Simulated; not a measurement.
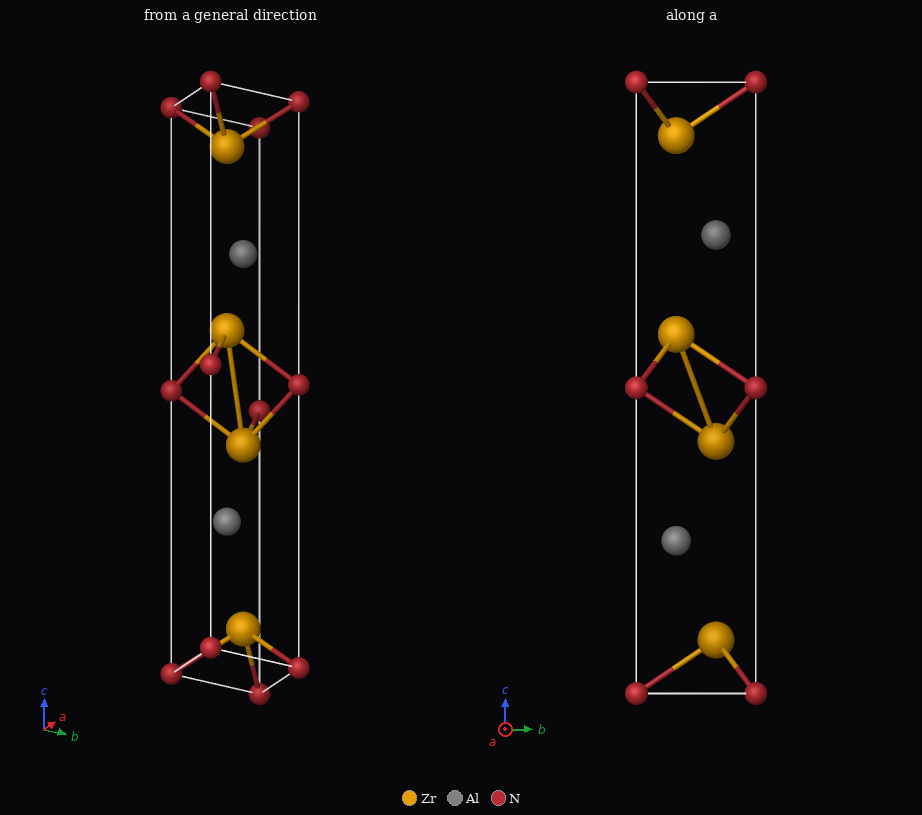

We look at a ball-and-stick model of the crystal from a general direction and along the a axis. The edges of the conventional unit cell are marked.

Cell parameters: a = 3.28 Å, b = 3.28 Å, c = 14.57 Å, α = 90.00°, β = 90.00°, γ = 120.00°.

**Determine the stoichiometry.**

Zr2AlN. The cell holds 4 Zr, 2 Al, 2 N, counting shared atoms by their share.

**Give the space group.**

P6_3/mmc (No. 194), with Zr on 4f, Al on 2d and N on 2a.

Origin of the cell: a structure listed in the Materials Project. It was relaxed at fixed volume with the program, DFT PBE, scalar-relativistic, plane waves, PAW.

Time and hardware: a run of the PBE fixed-volume relaxation behind this took 30 s (wall time) on one thread of AMD EPYC 9R45 (Zen 5). Shared host; development build.
